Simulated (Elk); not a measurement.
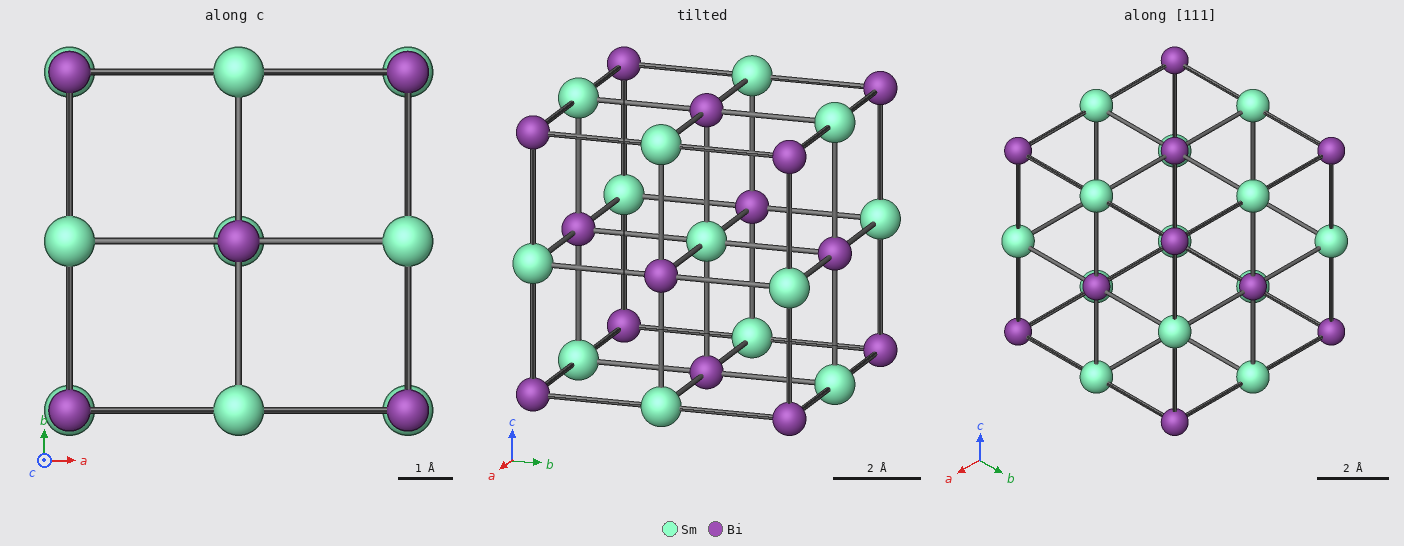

Crystal structure, ball-and-stick style, seen along the c axis, slightly off an axis and along [111]. The edges of the conventional unit cell are marked. Cell: a = 6.304 Å, b = 6.304 Å, c = 6.304 Å, α = 90.00°, β = 90.00°, γ = 90.00°.

Give a description of the structure.

The stoichiometry is SmBi. Space group: Fm-3m (No. 225). Lattice: face-centred cubic. In terms of structure types, this is rock salt (NaCl type). The cell holds 8 atoms (4 Sm, 4 Bi), Z = 4. Sm is linked to six Bi in an octahedral arrangement at about 3.2 Å. Bi is coordinated by six Sm in an octahedral arrangement at about 3.2 Å. The bonds build a three-dimensional framework.

It goes back to a structure listed in the Materials Project. The cell was then strained or its atoms displaced on purpose. It went into a calculation with Elk.

Run time: the Elk run behind this (2 atoms in its input) took 2.9 min on one thread (processor not recorded).
